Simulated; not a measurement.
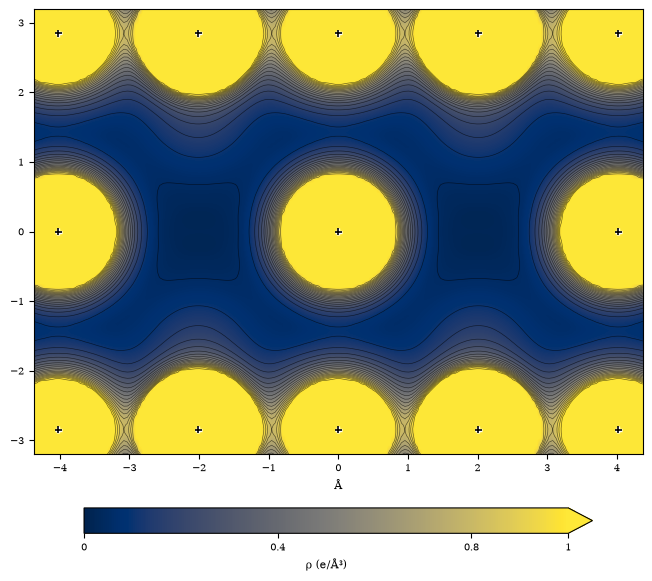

The valence electron density on a plane through atoms (crosses mark nuclei in the plane).

Method: DFT PBE, spin-orbit coupling, plane waves, PAW.

Candidates:
A. KTaO₃, a = 4.02 Å, b = 4.02 Å, c = 4.02 Å, α = 90.00°, β = 90.00°, γ = 90.00°. Space group Pm-3m; started from the perovskite prototype.
B. BiAu₂, a = 8.08 Å, b = 8.08 Å, c = 8.08 Å, α = 90.00°, β = 90.00°, γ = 90.00°. Space group Fd-3m; started from the BiAu2 prototype.
C. GdN, a = 3.57 Å, b = 3.57 Å, c = 3.57 Å, α = 60.00°, β = 60.00°, γ = 60.00°. Space group Fm-3m; started from the rocksalt prototype; changed on purpose from its base cell (volume × 1.040); computed pressure about −5 GPa in this cell.

Which candidate gave the map?

Answer. Candidate A: KTaO₃ on the (110) plane of the conventional cell, which holds K, Ta and O. Ta–O (2.01 Å): ρ is about 0.83 e/Å³ halfway. K–O (2.85 Å): ρ is about 0.1 e/Å³ halfway.

Cost: 3 timed runs behind this (PBE single point with spin-orbit coupling; inputs of 2 to 6 atoms) took 9.4 to 23 s of wall time each, on 4 threads of Arm Neoverse V2 or Intel Xeon Platinum 8488C (Sapphire Rapids). The hosts were shared with other jobs. The program was a development build.
